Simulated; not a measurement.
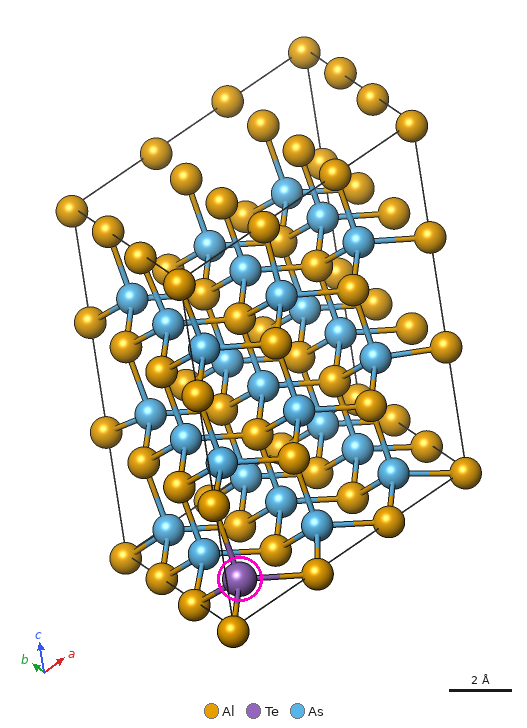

The crystal in a ball-and-stick representation, seen slightly off an axis. The edges of the simulation cell are marked.

The box has a = 12.008 Å, b = 12.008 Å, c = 12.008 Å, α = 60.00°, β = 60.00°, γ = 60.00°.

The composition is Al27TeAs26.

**To which lattice type does it belong?**

Face-centred cubic.

**One atom is circled. What is it, and what surrounds it?**

It is the only tellurium atom in the cell, bonded to four Al in a tetrahedral arrangement at about 2.7 Å.

**How many neighbours does As have, and of what kind?**

Four Al in a tetrahedral arrangement at about 2.4 Å.

**Is the bonded network molecular, chain-like, layered or three-dimensional?**

The bonds build a three-dimensional framework.

The initial geometry was a structure as deposited in the Crystallography Open Database, repeated into a supercell with a point defect put in. The atoms were relaxed in a fixed cell with DFT, PBE, plane-wave PAW, scalar-relativistic.

A run of the calculation behind this (54 atoms in its input) needed 76 s of wall time on 4 threads of Arm Neoverse V1, with a peak memory of 5.4 GiB. The host was shared with other jobs. The program was a development build.
